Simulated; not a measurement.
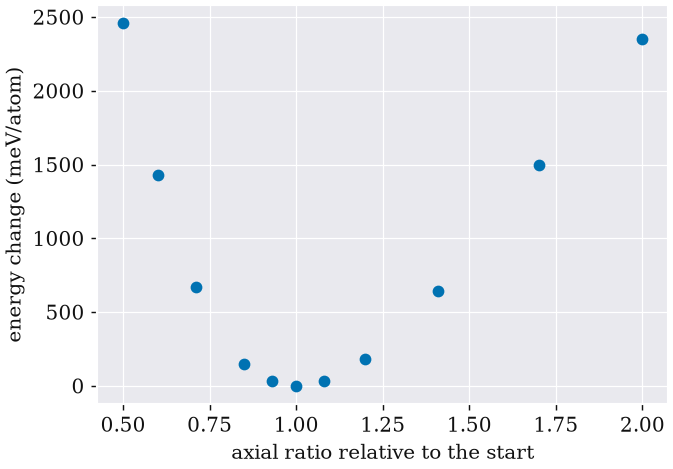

Plotted: energy change against relative axial ratio.

Calculation: deformation of a crystal at fixed volume, lengths along the axis scaled against those across it, fractional coordinates fixed, by plane-wave density functional theory with PAW datasets, free energies less that of the undisturbed cell, pressure positive in compression; scalar-relativistic. Level: PBE, no spin polarisation.

For which of these solids was it computed?
A. ZnO, P6_3mc (No. 186), 12.3 Å³/atom, path axial
B. SiNi₃, Pm-3m (No. 221), 10.8 Å³/atom, path tetragonal
C. SrTiO₃, Pm-3m (No. 221), 12.2 Å³/atom, path trigonal

Answer. C, SrTiO₃: energy change from 0 meV/atom to 2458 meV/atom. The others give: SiNi₃, energy change from 0 meV/atom to 560 meV/atom; ZnO, energy change from 0 meV/atom to 302 meV/atom.

For SiNi₃, limits of the calculation: no spin polarisation, a magnetic state may lie lower.

For SrTiO₃, limits of the calculation: gap closes along the scan on a mesh chosen for the insulator; no spin polarisation, a magnetic state may lie lower.

For ZnO, limits of the calculation: gap closes along the scan on a mesh chosen for the insulator; the atomic fractions, and in a volume scan the shape, are frozen while scaling, which makes layered, chain and framework solids too stiff.

Time and hardware: 26 of the runs behind this (PBE single point; inputs of 4 to 5 atoms) needed 3.8 to 41 s of wall time each (median 6.1 s), on one thread of Intel Xeon Platinum 8259CL (Skylake/Cascade Lake) or Intel Xeon Platinum 8488C (Sapphire Rapids). The hosts were shared, and the program was a development build.
